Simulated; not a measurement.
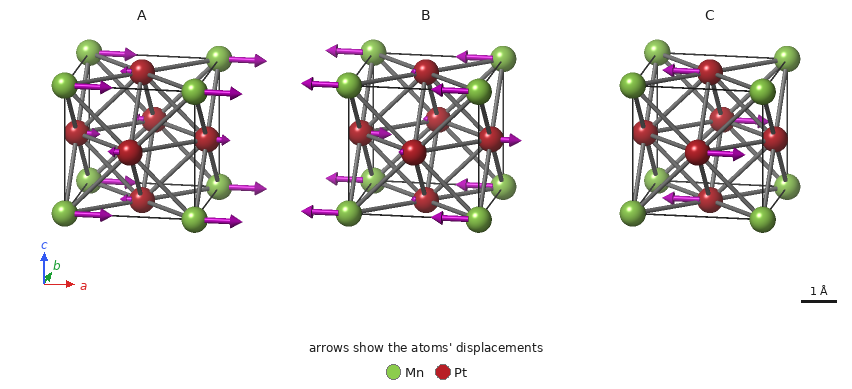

Modes of solid MnPt$_{3}$, space group Pm-3m (No. 221), at the zone centre (one member of each degenerate set). The purple arrows are the displacements of the atoms (eigenvector over the root of the mass), of arbitrary overall length and sign. A ball-and-stick model of the cell of the calculation, seen slightly off an axis.

Method: DFT LDA, scalar-relativistic, plane waves, PAW.

The frequencies depend somewhat on the k-mesh and the smearing.

> Give the symmetry species and the selection rules of each.

A is T₁u, infrared-active by symmetry (211 cm⁻¹). B is T₁u, infrared-active by symmetry (176 cm⁻¹). C is T₂u, silent by symmetry (neither infrared- nor Raman-active) (126 cm⁻¹). The crystal has a centre of inversion, so no mode is both. In a metal the free carriers screen the infrared response.

Time and hardware: the LDA phonon run behind this took 4.2 min of wall time on 2 threads of virtual AMD Turin (Zen 5), with a peak memory of 3.5 GiB. The host was shared, so the time is rough. The program was a development build.
